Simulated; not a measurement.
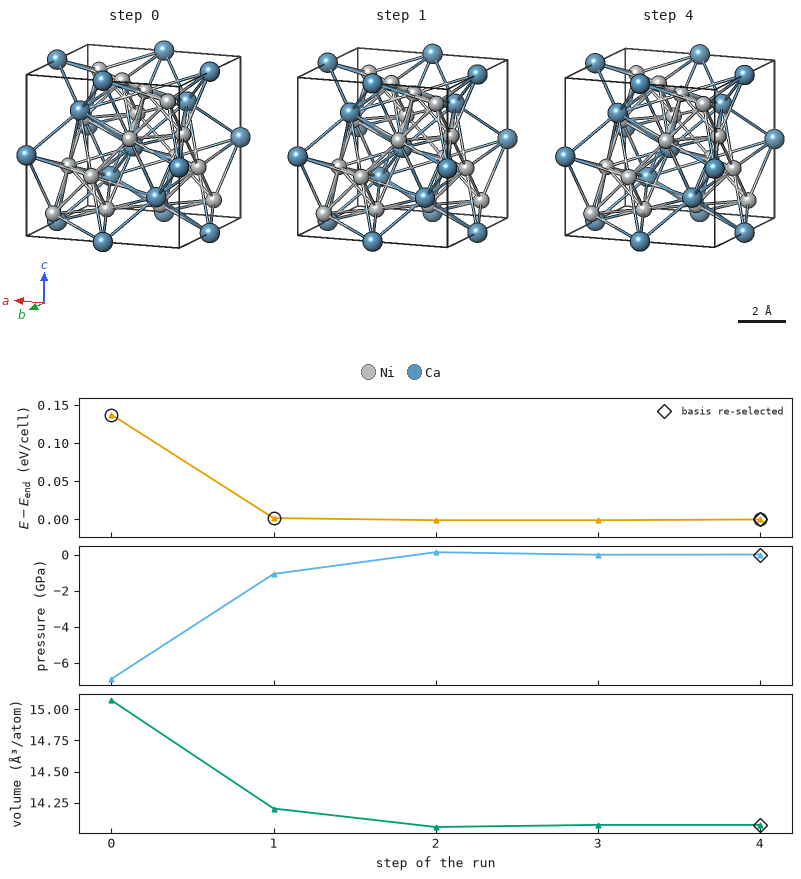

Frames of a relaxation of a crystal of CaNi$_{2}$ (set up in Fd-3m), marked on the history of the run. Style: ball-and-stick. Shown: the conventional cell (4 times the calculation's cell), from a free direction. Lengths and directions refer to the drawn axes.

The run lets cell and atoms move.

These are results of Kohn-Sham DFT of a periodic cell, PBEsol with D3(BJ), built-in PAW, not measurements.

Input
```yaml
crystal:
  lattice:
    - [0.0, 3.5626648874, 3.5626648874]
    - [3.5626648874, 0.0, 3.5626648874]
    - [3.5626648874, 3.5626648874, 0.0]
  atoms:
    - { symbol: Ni, position: [0.125, 0.125, 0.625], spin: 1.0 }
    - { symbol: Ni, position: [0.125, 0.625, 0.125], spin: 1.0 }
    - { symbol: Ni, position: [0.625, 0.125, 0.125], spin: 1.0 }
    - { symbol: Ni, position: [0.125, 0.125, 0.125], spin: 1.0 }
    - { symbol: Ca, position: [0.75, 0.75, 0.75] }
    - { symbol: Ca, position: [0.5, 0.5, 0.5] }
hamiltonian:
  xc: pbesol
  pseudopotentials: { kind: paw }
  dispersion: d3bj
magnetization:
  spin_polarized: true
kpoints:
  mp_grid: { grid: [7, 7, 7] }
scf:
  occupations: { method: fermi_dirac, width: 0.05 }
output:
  forces: true
  stress: true
  write_density: true
  write_potential: true
  elf: true
  volumetric_format: npy
relax:
  f_tol: 0.01
  max_steps: 40
  cell: { stress_tol: 0.05 }
```

Command:
```bash
dft run input.yaml --threads 2 --pin off --max-ram 5632MiB --backend cpu --events-out ev --progress --plain --runs-dir out
```

Describe the path.

Answer. Over 3 accepted moves (4 points after the start) the energy falls by 0.138 eV per cell of the calculation. All forces vanish by symmetry, so only the cell relaxes. The pressure goes from −6.89 to 0.01 GPa. The SCF was repeated once at an unchanged geometry on a basis and grid sized afresh for the cell, which shifted the energy by 1.0 meV per cell of the calculation at most. No atom moves by more than 0.005 Å relative to the cell. The volume changes by −6.7 %, with a = b = c 7.125 → 6.964 Å (−2.3 %). Some distances before and after: Ca–Ca 3.085 → 3.015 Å, Ca–Ni 2.954 → 2.887 Å, Ni–Ni 2.519 → 2.462 Å. The space group stays Fd-3m (No. 227). The program noted that the starting moments weren't kept. From step 0 to 1: volume −5.8 %, energy −0.136 eV per cell of the calculation. From step 1 to 4: volume −0.9 %, energy −1.8 meV per cell of the calculation.

| step | E − E(0), meV/atom | pressure, GPa | volume, Å³/atom | note |
| --- | --- | --- | --- | --- |
| 0 | 0.00 | -6.89 | 15.073 |  |
| 1 | -22.62 | -1.07 | 14.203 |  |
| 2 | -23.08 | 0.14 | 14.054 |  |
| 3 | -23.09 | 0.00 | 14.071 |  |
| 4 | -22.92 | 0.01 | 14.071 | same geometry, new basis |

The PBEsol+D3(BJ) cell relaxation behind this (6 atoms in its input) took 92 s of wall time on 2 threads of Intel Xeon at 2.5 GHz (Skylake/Cascade Lake), with a peak memory of 0.55 GiB. The host was shared with other jobs. The program was a development build.
